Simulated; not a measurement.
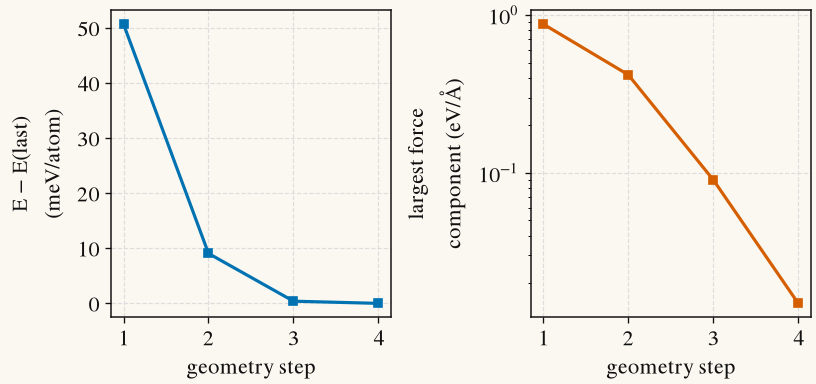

History of a geometry optimisation. The run: Zn$_{8}$Se$_{4}$S$_{3}$ (defect cell, 15 atoms in the cell, total charge +1), by DFT PBE, scalar-relativistic, plane waves, PAW; cutoff 420 eV, 4×4×4 k-mesh, Gaussian smearing of 0.01 eV, collinear spins. Only the atoms move.

The optimisation met its thresholds at geometry 4, counting the start as the first. The energy fell by about 51 meV/atom from the first step to the last. The largest force component goes from about 0.88 eV/Å at the start to 0.015 eV/Å at the end.

The PBE relaxation behind this (15 atoms in its input) took 74 s of wall time on 4 threads of Intel Xeon Platinum 8488C (Sapphire Rapids), with a peak memory of 1.6 GiB. The host was shared, and the program was a development build.
